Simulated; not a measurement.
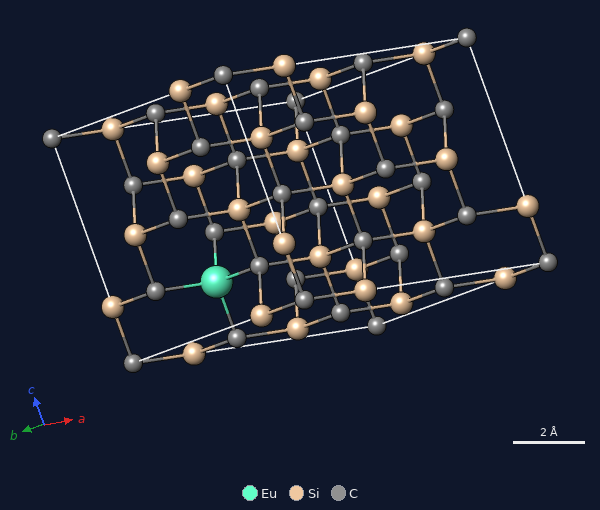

*The starting structure (ball-and-stick view of the cell of the calculation, seen at an oblique angle).*

Near neighbours in the crystal (not all of them lie inside the picture): Eu has 4 C at 1.90 Å; Si has 4 C at 1.90 Å; C has 1 Eu at 1.90 Å and 3 Si at 1.90 Å; C has 4 Si at 1.90 Å.

## EuSi15C16: geometry relaxation (part 1 of 3)

- system: EuSi15C16 (defect cell, 32 atoms in the cell)
- method: DFT PBE+U, scalar-relativistic, plane waves, PAW, Ueff = 6 eV on Eu f, spin-polarised

The structure derives from a Materials Project entry. It belongs to a series of runs on one base structure; here: Eu_Si, charge +0, atoms relaxed at the host's cell. Figures and captions count atoms from 1; the log counts them from 0 in places.

**Input file**
```yaml
crystal:
  lattice:
    - [-4.3797259396, -4.3797259396, 4.3797259396]
    - [4.3797259396, -4.3797259396, -4.3797259396]
    - [4.3797259396, 4.3797259396, 4.3797259396]
  atoms:
    - { symbol: Eu, position: [0.25, 0.75, 0.25], spin: 6.0 }
    - { symbol: Si, position: [0.0, 0.75, 0.5] }
    - { symbol: Si, position: [0.5, 0.5, 0.25] }
    - { symbol: Si, position: [0.25, 0.5, 0.5] }
    - { symbol: Si, position: [0.0, 0.5, 0.75] }
    - { symbol: Si, position: [0.75, 0.75, 0.75] }
    - { symbol: Si, position: [0.5, 0.75, 0.0] }
    - { symbol: Si, position: [0.0, 0.0, 0.25] }
    - { symbol: Si, position: [0.75, 0.25, 0.25] }
    - { symbol: Si, position: [0.5, 0.25, 0.5] }
    - { symbol: Si, position: [0.25, 0.25, 0.75] }
    - { symbol: Si, position: [0.0, 0.25, 0.0] }
    - { symbol: Si, position: [0.75, 0.5, 0.0] }
    - { symbol: Si, position: [0.75, 0.0, 0.5] }
    - { symbol: Si, position: [0.5, 0.0, 0.75] }
    - { symbol: Si, position: [0.25, 0.0, 0.0] }
    - { symbol: C, position: [0.25, 0.5, 0.25] }
    - { symbol: C, position: [0.0, 0.5, 0.5] }
    - { symbol: C, position: [0.5, 0.25, 0.25] }
    - { symbol: C, position: [0.25, 0.25, 0.5] }
    - { symbol: C, position: [0.0, 0.25, 0.75] }
    - { symbol: C, position: [0.75, 0.5, 0.75] }
    - { symbol: C, position: [0.5, 0.5, 0.0] }
    - { symbol: C, position: [1.0, 0.75, 0.25] }
    - { symbol: C, position: [0.75, 0.0, 0.25] }
    - { symbol: C, position: [0.5, 0.0, 0.5] }
    - { symbol: C, position: [0.25, 0.0, 0.75] }
    - { symbol: C, position: [0.0, 0.0, 0.0] }
    - { symbol: C, position: [0.75, 0.25, 0.0] }
    - { symbol: C, position: [0.75, 0.75, 0.5] }
    - { symbol: C, position: [0.5, 0.75, 0.75] }
    - { symbol: C, position: [0.25, 0.75, 0.0] }
  host:
    lattice:
      - [0.0, 2.1898629698, 2.1898629698]
      - [2.1898629698, 0.0, 2.1898629698]
      - [2.1898629698, 2.1898629698, 0.0]
    atoms:
      - { symbol: Si, position: [0.25, 0.25, 0.25] }
      - { symbol: C, position: [0.0, 0.0, 0.0] }
basis:
  ecutwfc: 420
  xc_grid: 2
kpoints:
  mp_grid: { grid: [2, 2, 2], shift: [0.5, 0.5, 0.5] }
hamiltonian:
  xc: pbe
  hubbard: { sites: [{ species: Eu, l: f, u_eff: 6.0 }] }
scf:
  occupations: { method: gaussian, width: 0.02 }
  lower_state_search: "off"
output:
  forces: true
  stress: false
  eigenvalues: true
  populations: true
  hubbard: { sites: [{ species: Eu, l: f }] }
  charged_corrections:
    defect_position: [0.25, 0.75, 0.25]
    epsilon: [[10.3875, 0.0, 0.0], [0.0, 10.3875, 0.0], [0.0, 0.0, 10.3875]]
  write_density: true
  write_potential: true
  elf: true
  volumetric_format: npy
magnetization:
  spin_polarized: true
relax:
  adjacent_minimum: "off"
  f_tol: 0.03
  max_steps: 40
checkpoint:
  read: start.run
  write: ck
  compress: false
  write_wavefunctions: false
  write_every: 100000
```

Hardware: 8 threads of Arm Neoverse V1, 24 GiB of memory available, shared host.

Command:
```bash
dft run input.yaml --threads 8 --pin off --max-ram 16384MiB --backend cpu --events-out ev --progress --plain --runs-dir out
```

**Log**
```
Eu: projections on atomic orbitals take those of the free atom [Kr 4d10] 4f7 5s2 5p6 5d0 6s2, of charge +0.00 (hamiltonian.pseudopotentials.projection_atoms); the dataset's partial waves leave at most 1.0e-3 of an orbital's norm unspanned inside its sphere
Si: projections on atomic orbitals take those of the free atom [Ne] 3s2 3p2, of charge +0.00 (hamiltonian.pseudopotentials.projection_atoms); the dataset's partial waves leave at most 6.1e-8 of an orbital's norm unspanned inside its sphere
C: projections on atomic orbitals take those of the free atom [He] 2s2 2p2, of charge +0.00 (hamiltonian.pseudopotentials.projection_atoms); the dataset's partial waves leave at most 3.7e-9 of an orbital's norm unspanned inside its sphere
Engine: dft, aarch64-unknown-linux-gnu
Pseudopotentials: kind: paw
Pseudopotential: Eu, paw, valence charge 17, recommended cutoff 420 eV (normal), Eu.paw
Pseudopotential: Si, paw, valence charge 4, recommended cutoff 420 eV (normal), Si.paw
Pseudopotential: C, paw, valence charge 4, recommended cutoff 420 eV (normal), C.paw
Functional definition: PBE
  parameter kappa = 0.804
  parameter beta = 0.06672455060314922
  exchange = pbe_x(kappa = kappa, mu = beta*pi^2/3)
  correlation = pbe_c(beta = beta)
Crystal: 32 atoms, lattice volume = 336.048 Å³
Basis set: ecut = 420 eV, 6603 PW (Γ), exchange–correlation on 108×108×108 points (8 copies of the dense FFT grid, shifted against one another)
Bands: 106, of which v1, the nominal top of the filled ones, is band 71 counted from 1 (70 counted from 0)
Symmetry: 24 space group operations
Space group: I-43m (ITA 217), of the structure as read, at distance tolerance 7.0e-5 Å
Magnetic group: BNS 217.78 (UNI 1580), of the structure as read, at distance tolerance 7.0e-5 Å
k-points: 2 of 8 (time reversal used)
Non-local potential: Eu, projectors of the file, l = 0: 3, l = 1: 2, l = 2: 2, l = 3: 3
Non-local potential: Si, projectors of the file, l = 0: 2, l = 1: 2, l = 2: 2
Non-local potential: C, projectors of the file, l = 0: 2, l = 1: 2, l = 2: 1
PAW form: soft (Blöchl's): semilocal exchange-correlation on the pseudo side does not see the compensation charge
PAW one-centre angular grid: Eu, 590 points (default); XC on 64 Gauss nodes
PAW one-centre angular grid: Si, 110 points (default); XC on 64 Gauss nodes
PAW one-centre angular grid: C, 110 points (default); XC on 64 Gauss nodes
Initial density: read from a saved state, or passed on in memory by an earlier SCF of this step, an earlier step, the calling program or the single point that the run made first
Stability of the state it starts from, as read at its close in the collinear treatment: not read negative (Ritz values of 1 − χ₀K, real part plus size of imaginary part, from 0.61 to 0.79, by its mixing steps under the symmetry group of the SCF that read it); its run was given moments
Starting moments: Σ|m| = 6 μB on 1 of 32 sites; this step starts from the density that it was given
Initial wavefunctions: pseudopotential atomic-orbital guess
Functional: x = pbe(κ = 0.804, μ = 0.2195149727645171), c = pbe(β = 0.06672455060314922)
iter 1 solved again at ethr=1.21e-4 eV; its pass at ethr=3.10e-3 eV (dr2=1.71e-1 eV) is discarded
SCF iter   1: F=—  HF=-22312.235603 eV  |F-HF|=—  |Δ(HF+E_count)|=         —  Δρ=5.28e-3 (↑5.28e-3 ↓3.00e-3)  dr2=1.68e-1  dr2_m=2.23e-2  M=7.000 μB ∫|m|=7.039 μB  β_m=0.30  ethr=1.21e-4  ⟨swp⟩=4.5  Hψ=2628  notcnv=0
preconditioner: auto → Resta (q_TF=auto, 2.361 Å⁻¹)  ε∞=5.0  [insulator: Δε(μ)=0.218 eV  Ē_g=12.001 eV  σ=0.020 eV  W_gap=0.67  n_scr=78 (ndim 8)  ℏωp=23.9 eV  f_vac=0.000  D(μ)=38.57/eV (n_scr^D=554)  ε∞_Penn≈5.0]
spin=Collinear: Resta preconditioning applied to the charge; magnetization (m = ρ↑ − ρ↓) channel mixes plain (no charge-response kernel on spin).
SCF iter   2: F=—  HF=-22312.220644 eV  |F-HF|=—  |Δ(HF+E_count)|=   1.50e-2  Δρ=3.40e-3 (↑3.40e-3 ↓2.25e-3)  dr2=4.52e-2  dr2_m=1.27e-2  M=7.000 μB ∫|m|=7.034 μB  β_m=0.47  ethr=1.19e-4  ⟨swp⟩=3.2  Hψ=666  notcnv=0
SCF iter   3: F=—  HF=-22312.223581 eV  |F-HF|=—  |Δ(HF+E_count)|=   2.94e-3  Δρ=1.39e-3 (↑1.39e-3 ↓1.03e-3)  dr2=5.97e-3  dr2_m=2.70e-3  M=7.000 μB ∫|m|=7.031 μB  β_m=0.53  ethr=3.20e-5  ⟨swp⟩=5.8  Hψ=840  notcnv=0  defer=1
SCF iter   4: F=—  HF=-22312.225638 eV  |F-HF|=—  |Δ(HF+E_count)|=   2.06e-3  Δρ=4.06e-4 (↑4.06e-4 ↓3.30e-4)  dr2=5.82e-4  dr2_m=2.78e-4  M=7.000 μB ∫|m|=7.030 μB  β_m=0.55  ethr=4.24e-6  ⟨swp⟩=2.8  Hψ=871  notcnv=0  defer=3
SCF iter   5: F=—  HF=-22312.225967 eV  |F-HF|=—  |Δ(HF+E_count)|=   3.29e-4  Δρ=1.14e-4 (↑9.65e-5 ↓1.14e-4)  dr2=6.78e-5  dr2_m=1.55e-5  M=7.000 μB ∫|m|=7.031 μB  β_m=0.77  ethr=4.13e-7  ⟨swp⟩=2.2  Hψ=792  notcnv=0  defer=4
SCF iter   6: F=—  HF=-22312.225889 eV  |F-HF|=—  |Δ(HF+E_count)|=   7.75e-5  Δρ=1.92e-5 (↑1.92e-5 ↓1.36e-5)  dr2=2.96e-6  dr2_m=1.87e-7  M=7.000 μB ∫|m|=7.031 μB  β_m=0.82  ethr=4.81e-8  ⟨swp⟩=2.0  Hψ=657  notcnv=0  defer=4
SCF iter   7: F=—  HF=-22312.225891 eV  |F-HF|=—  |Δ(HF+E_count)|=   1.15e-6  Δρ=7.31e-6 (↑7.31e-6 ↓4.32e-6)  dr2=3.26e-7  dr2_m=3.53e-8  M=7.000 μB ∫|m|=7.031 μB  β_m=0.91  ethr=2.10e-9  ⟨swp⟩=2.0  Hψ=655  notcnv=0  defer=4
SCF iter   8: F=-22312.225891 eV  HF=-22312.225891 eV  |F-HF|=2.00e-8  |Δ(HF+E_count)|=   1.44e-7  Δρ=2.10e-6 (↑2.10e-6 ↓1.15e-6)  dr2=2.69e-8  dr2_m=1.94e-9  M=7.000 μB ∫|m|=7.031 μB  ethr=7.09e-11  ⟨swp⟩=14.0  Hψ=3032  notcnv=0
SCF 1 converged in 8 iterations: F = -22312.225891 eV  dr2 = 2.69e-8
  greatest PAW one-centre occupation: 1.002 electrons in one spin orbital (limit 2), on the Eu atom at site 0 (counted from 0), in its partial waves of l = 0
relax step   1: F+E_penalty+E_count = -22312.22589076 eV  Δ(F+E_penalty+E_count) = +0.000e0 eV  max|allowed force component| = 5.513e0 eV/Å  Δτ_max = 0.0000 Å  (8 SCF iters, accepted)
Initial density: handed on by an earlier stage of this run
Initial wavefunctions: those handed on with the density
iter 1 solved again at ethr=2.29e-3 eV; its pass at ethr=3.10e-3 eV (dr2=3.23e0 eV) is discarded
SCF iter   1: F=—  HF=-22318.108274 eV  |F-HF|=—  |Δ(HF+E_count)|=         —  Δρ=1.22e-2 (↑1.22e-2 ↓1.06e-2)  dr2=3.25e0  dr2_m=1.55e-2  M=7.000 μB ∫|m|=7.034 μB  β_m=0.30  ethr=2.29e-3  ⟨swp⟩=1.0  Hψ=1750  notcnv=0  defer=69
preconditioner: auto → Resta (q_TF=auto, 2.361 Å⁻¹)  ε∞=4.9  [insulator: Δε(μ)=0.177 eV  Ē_g=12.057 eV  σ=0.020 eV  W_gap=0.67  n_scr=78 (ndim 8)  ℏωp=23.9 eV  f_vac=0.000  D(μ)=38.57/eV (n_scr^D=554)  ε∞_Penn≈4.9]
spin=Collinear: Resta preconditioning applied to the charge; magnetization (m = ρ↑ − ρ↓) channel mixes plain (no charge-response kernel on spin).
SCF iter   2: F=—  HF=-22317.488356 eV  |F-HF|=—  |Δ(HF+E_count)|=   6.20e-1  Δρ=7.95e-3 (↑7.95e-3 ↓6.75e-3)  dr2=1.23e0  dr2_m=9.67e-3  M=7.000 μB ∫|m|=7.041 μB  β_m=0.53  ethr=2.29e-3  ⟨swp⟩=2.8  Hψ=377  notcnv=0  defer=69
SCF iter   3: F=—  HF=-22317.117195 eV  |F-HF|=—  |Δ(HF+E_count)|=   3.71e-1  Δρ=1.54e-3 (↑1.54e-3 ↓1.11e-3)  dr2=2.12e-2  dr2_m=8.34e-4  M=7.000 μB ∫|m|=7.048 μB  β_m=0.50  ethr=8.70e-4  ⟨swp⟩=3.0  Hψ=658  notcnv=0  defer=105
SCF iter   4: F=—  HF=-22317.113220 eV  |F-HF|=—  |Δ(HF+E_count)|=   3.97e-3  Δρ=6.61e-4 (↑6.41e-4 ↓6.61e-4)  dr2=4.97e-3  dr2_m=1.07e-4  M=7.000 μB ∫|m|=7.050 μB  β_m=0.71  ethr=1.50e-5  ⟨swp⟩=3.0  Hψ=734  notcnv=0  defer=105
SCF iter   5: F=—  HF=-22317.113213 eV  |F-HF|=—  |Δ(HF+E_count)|=   7.47e-6  Δρ=2.37e-4 (↑2.37e-4 ↓2.03e-4)  dr2=7.95e-4  dr2_m=1.47e-5  M=7.000 μB ∫|m|=7.051 μB  β_m=0.67  ethr=3.53e-6  ⟨swp⟩=2.2  Hψ=685  notcnv=0  defer=105
SCF iter   6: F=-22317.113062 eV  HF=-22317.113114 eV  |F-HF|=5.19e-5  |Δ(HF+E_count)|=   9.87e-5  Δρ=7.09e-5 (↑7.09e-5 ↓6.11e-5)  dr2=8.81e-5  dr2_m=1.14e-6  M=7.000 μB ∫|m|=7.051 μB  ethr=7.09e-8  ⟨swp⟩=19.5  Hψ=4429  notcnv=0
SCF 2 converged in 6 iterations: F = -22317.113062 eV  dr2 = 8.81e-5
  greatest PAW one-centre occupation: 1.001 electrons in one spin orbital (limit 2), on the Eu atom at site 0 (counted from 0), in its partial waves of l = 0
relax step   2: F+E_penalty+E_count = -22317.11306230 eV  Δ(F+E_penalty+E_count) = -4.887e0 eV  max|allowed force component| = 1.980e0 eV/Å  Δτ_max = 0.1953 Å  (6 SCF iters, dr2 threshold 1.00e-4 eV, accepted)
iter 1 solved again at ethr=2.18e-3 eV; its pass at ethr=3.10e-3 eV (dr2=3.07e0 eV) is discarded
SCF iter   1: F=—  HF=-22318.901488 eV  |F-HF|=—  |Δ(HF+E_count)|=         —  Δρ=1.15e-2 (↑1.15e-2 ↓1.05e-2)  dr2=3.10e0  dr2_m=8.74e-3  M=7.000 μB ∫|m|=7.049 μB  β_m=0.30  ethr=2.18e-3  ⟨swp⟩=1.0  Hψ=1574  notcnv=0  defer=95
preconditioner: auto → Resta (q_TF=auto, 2.361 Å⁻¹)  ε∞=5.0  [insulator: Δε(μ)=0.172 eV  Ē_g=12.016 eV  σ=0.020 eV  W_gap=0.67  n_scr=78 (ndim 8)  ℏωp=23.9 eV  f_vac=0.000  D(μ)=38.57/eV (n_scr^D=554)  ε∞_Penn≈5.0]
spin=Collinear: Resta preconditioning applied to the charge; magnetization (m = ρ↑ − ρ↓) channel mixes plain (no charge-response kernel on spin).
SCF iter   2: F=—  HF=-22318.313615 eV  |F-HF|=—  |Δ(HF+E_count)|=   5.88e-1  Δρ=7.26e-3 (↑7.26e-3 ↓6.55e-3)  dr2=1.17e0  dr2_m=5.01e-3  M=7.000 μB ∫|m|=7.054 μB  β_m=0.52  ethr=2.18e-3  ⟨swp⟩=2.5  Hψ=501  notcnv=0  defer=102
SCF iter   3: F=—  HF=-22317.957261 eV  |F-HF|=—  |Δ(HF+E_count)|=   3.56e-1  Δρ=1.11e-3 (↑1.11e-3 ↓9.51e-4)  dr2=1.37e-2  dr2_m=3.21e-4  M=7.000 μB ∫|m|=7.062 μB  β_m=0.52  ethr=8.31e-4  ⟨swp⟩=3.2  Hψ=754  notcnv=0  defer=106
SCF iter   4: F=—  HF=-22317.956359 eV  |F-HF|=—  |Δ(HF+E_count)|=   9.02e-4  Δρ=8.36e-4 (↑8.36e-4 ↓4.80e-4)  dr2=4.91e-3  dr2_m=3.88e-4  M=7.000 μB ∫|m|=7.063 μB  β_m=0.71  ethr=9.70e-6  ⟨swp⟩=3.0  Hψ=693  notcnv=0  defer=106
SCF iter   5: F=—  HF=-22317.957008 eV  |F-HF|=—  |Δ(HF+E_count)|=   6.49e-4  Δρ=2.59e-4 (↑2.59e-4 ↓2.17e-4)  dr2=9.02e-4  dr2_m=7.62e-6  M=7.000 μB ∫|m|=7.063 μB  β_m=0.67  ethr=3.48e-6  ⟨swp⟩=2.5  Hψ=691  notcnv=0  defer=106
SCF iter   6: F=—  HF=-22317.956897 eV  |F-HF|=—  |Δ(HF+E_count)|=   1.11e-4  Δρ=5.75e-5 (↑5.69e-5 ↓5.75e-5)  dr2=8.03e-5  dr2_m=2.78e-7  M=7.000 μB ∫|m|=7.063 μB  β_m=0.71  ethr=6.40e-7  ⟨swp⟩=2.2  Hψ=654  notcnv=0  defer=106
SCF iter   7: F=-22317.956889 eV  HF=-22317.956888 eV  |F-HF|=8.60e-7  |Δ(HF+E_count)|=   8.54e-6  Δρ=2.63e-5 (↑2.63e-5 ↓2.18e-5)  dr2=4.17e-6  dr2_m=4.38e-7  M=7.000 μB ∫|m|=7.063 μB  ethr=5.69e-8  ⟨swp⟩=21.2  Hψ=4718  notcnv=0
SCF 3 converged in 7 iterations: F = -22317.956889 eV  dr2 = 4.17e-6
  greatest PAW one-centre occupation: 1.000 electrons in one spin orbital (limit 2), on the Eu atom at site 0 (counted from 0), in its partial waves of l = 0
relax step   3: F+E_penalty+E_count = -22317.95688891 eV  Δ(F+E_penalty+E_count) = -8.438e-1 eV  max|allowed force component| = 6.544e-1 eV/Å  Δτ_max = 0.1622 Å  (7 SCF iters, dr2 threshold 1.00e-4 eV, accepted)
SCF iter   1: F=—  HF=-22318.171515 eV  |F-HF|=—  |Δ(HF+E_count)|=         —  Δρ=2.89e-3 (↑2.89e-3 ↓2.77e-3)  dr2=2.08e-1  dr2_m=2.39e-4  M=7.000 μB ∫|m|=7.064 μB  β_m=0.30  ethr=1.56e-3  ⟨swp⟩=2.2  Hψ=594  notcnv=0  defer=102
preconditioner: auto → Resta (q_TF=auto, 2.361 Å⁻¹)  ε∞=5.0  [insulator: Δε(μ)=0.182 eV  Ē_g=11.921 eV  σ=0.020 eV  W_gap=0.67  n_scr=78 (ndim 8)  ℏωp=23.9 eV  f_vac=0.000  D(μ)=38.57/eV (n_scr^D=554)  ε∞_Penn≈5.0]
spin=Collinear: Resta preconditioning applied to the charge; magnetization (m = ρ↑ − ρ↓) channel mixes plain (no charge-response kernel on spin).
SCF iter   2: F=—  HF=-22318.135019 eV  |F-HF|=—  |Δ(HF+E_count)|=   3.65e-2  Δρ=1.91e-3 (↑1.91e-3 ↓1.84e-3)  dr2=8.58e-2  dr2_m=1.20e-4  M=7.000 μB ∫|m|=7.062 μB  β_m=0.55  ethr=1.48e-4  ⟨swp⟩=2.0  Hψ=503  notcnv=0  defer=105
SCF iter   3: F=—  HF=-22318.109544 eV  |F-HF|=—  |Δ(HF+E_count)|=   2.55e-2  Δρ=7.30e-4 (↑7.30e-4 ↓2.57e-4)  dr2=2.59e-3  dr2_m=2.97e-4  M=7.000 μB ∫|m|=7.063 μB  β_m=0.47  ethr=6.08e-5  ⟨swp⟩=3.0  Hψ=584  notcnv=0  defer=105
SCF iter   4: F=—  HF=-22318.108525 eV  |F-HF|=—  |Δ(HF+E_count)|=   1.02e-3  Δρ=1.61e-4 (↑1.61e-4 ↓1.40e-4)  dr2=2.61e-4  dr2_m=1.03e-5  M=7.000 μB ∫|m|=7.062 μB  β_m=0.65  ethr=1.84e-6  ⟨swp⟩=2.2  Hψ=680  notcnv=0  defer=105
SCF iter   5: F=—  HF=-22318.108525 eV  |F-HF|=—  |Δ(HF+E_count)|=   7.85e-7  Δρ=8.07e-5 (↑8.07e-5 ↓5.05e-5)  dr2=5.00e-5  dr2_m=2.68e-6  M=7.000 μB ∫|m|=7.062 μB  β_m=0.67  ethr=1.85e-7  ⟨swp⟩=2.0  Hψ=538  notcnv=0  defer=105
SCF iter   6: F=-22318.108521 eV  HF=-22318.108526 eV  |F-HF|=5.12e-6  |Δ(HF+E_count)|=   1.14e-6  Δρ=3.02e-5 (↑3.02e-5 ↓1.87e-5)  dr2=7.90e-6  dr2_m=4.91e-7  M=7.000 μB ∫|m|=7.062 μB  ethr=3.32e-8  ⟨swp⟩=20.8  Hψ=4431  notcnv=0
SCF 4 converged in 6 iterations: F = -22318.108521 eV  dr2 = 7.90e-6
relax step   4: F+E_penalty+E_count = -22318.10852133 eV  Δ(F+E_penalty+E_count) = -1.516e-1 eV  max|allowed force component| = 1.604e-2 eV/Å  Δτ_max = 0.0255 Å  (6 SCF iters, dr2 threshold 4.68e-5 eV, accepted)
iter 1 solved again at ethr=5.61e-9 eV; its pass at ethr=3.10e-3 eV (dr2=7.90e-6 eV) is discarded
SCF iter   1: F=—  HF=-22318.108526 eV  |F-HF|=—  |Δ(HF+E_count)|=         —  Δρ=3.02e-5 (↑3.02e-5 ↓1.87e-5)  dr2=7.90e-6  dr2_m=4.92e-7  M=7.000 μB ∫|m|=7.062 μB  β_m=0.30  ethr=5.61e-9  ⟨swp⟩=1.0  Hψ=1008  notcnv=0
preconditioner: auto → Resta (q_TF=auto, 2.361 Å⁻¹)  ε∞=5.0  [insulator: Δε(μ)=0.181 eV  Ē_g=11.929 eV  σ=0.020 eV  W_gap=0.67  n_scr=78 (ndim 8)  ℏωp=23.9 eV  f_vac=0.000  D(μ)=38.57/eV (n_scr^D=554)  ε∞_Penn≈5.0]
spin=Collinear: Resta preconditioning applied to the charge; magnetization (m = ρ↑ − ρ↓) channel mixes plain (no charge-response kernel on spin).
SCF iter   2: F=—  HF=-22318.108526 eV  |F-HF|=—  |Δ(HF+E_count)|=   9.34e-7  Δρ=1.65e-5 (↑1.65e-5 ↓1.36e-5)  dr2=3.08e-6  dr2_m=1.24e-7  M=7.000 μB ∫|m|=7.062 μB  β_m=0.47  ethr=5.60e-9  ⟨swp⟩=1.8  Hψ=336  notcnv=0
SCF iter   3: F=—  HF=-22318.108525 eV  |F-HF|=—  |Δ(HF+E_count)|=   2.42e-7  Δρ=8.08e-6 (↑8.08e-6 ↓4.93e-6)  dr2=3.60e-7  dr2_m=4.60e-8  M=7.000 μB ∫|m|=7.062 μB  β_m=0.48  ethr=2.19e-9  ⟨swp⟩=2.0  Hψ=505  notcnv=0
SCF iter   4: F=-22318.108525 eV  HF=-22318.108525 eV  |F-HF|=8.55e-9  |Δ(HF+E_count)|=   6.39e-8  Δρ=2.10e-6 (↑2.10e-6 ↓1.72e-6)  dr2=3.40e-8  dr2_m=3.70e-9  M=7.000 μB ∫|m|=7.062 μB  ethr=7.09e-11  ⟨swp⟩=11.2  Hψ=2830  notcnv=0
SCF 5 converged in 4 iterations: F = -22318.108525 eV  dr2 = 3.40e-8
relax step   5: F+E_penalty+E_count = -22318.10852534 eV  Δ(F+E_penalty+E_count) = -4.014e-6 eV  max|allowed force component| = 1.605e-2 eV/Å  Δτ_max = 0.0000 Å  (4 SCF iters, accepted)
```

The PBE+U relaxation behind this (32 atoms in its input) took 22 s (wall time) on 8 threads of Arm Neoverse V1. The machine was shared, and the program was a development build.
